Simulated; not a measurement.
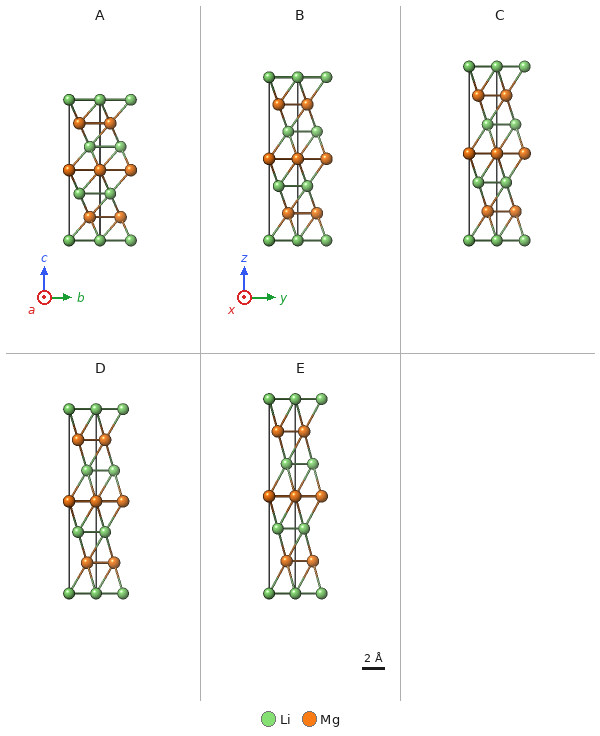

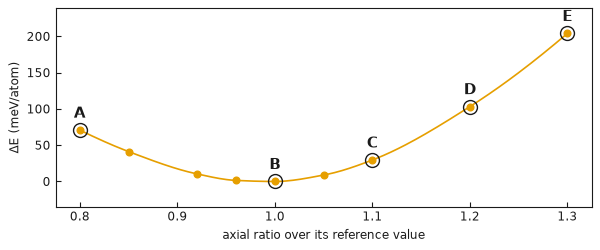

Energy scan for a crystal of LiMg (R-3m), in which the ratio of the cell's length along z to its lengths across, counted as 1 for the reference, is changed at fixed volume (a c/a path), with the atoms kept at their fractional coordinates. x, y and z are the Cartesian axes of the input. The lettered frames are marked on the plot. A ball-and-stick model of the conventional cell (3 times the calculation's cell), repeated 2 × 2 × 1 with one cell outlined, seen along the a axis. Lengths and directions refer to the drawn axes.

Level of theory: DFT PBEsol, scalar-relativistic, plane waves, PAW. Set-up: plane-wave cutoff 420 eV; k-point mesh 21 × 21 × 21; occupations gaussian; smearing width 0.15 eV; no spin polarisation. Energies (free energies at the smearing named) are counted from the cell as listed in its source, which wasn't relaxed.

**Read off the main features of the energy profile.**

Of the computed points the lowest is at the relative ratio 1.00, 0.0 meV/atom. The distortion keeps the space group R-3m. At the relative ratio 1.30 the cell of the drawing goes a 3.092 → 2.833 Å, b 3.092 → 2.833 Å, c 15.243 → 18.157 Å.

The computed points:

| axial ratio over its reference value | ΔE (meV/atom) |
| --- | --- |
| 0.80 | 70.8 |
| 0.85 | 41.2 |
| 0.92 | 10.5 |
| 0.96 | 1.5 |
| 1.00 | 0.0 |
| 1.05 | 8.9 |
| 1.10 | 29.6 |
| 1.20 | 103.2 |
| 1.30 | 204.1 |

Cost: 9 of the runs behind this (PBEsol single point; inputs of 2 atoms) took 6.2 to 7 s of wall time each (median 6.5 s), on one thread (processor not recorded). The program was a development build.
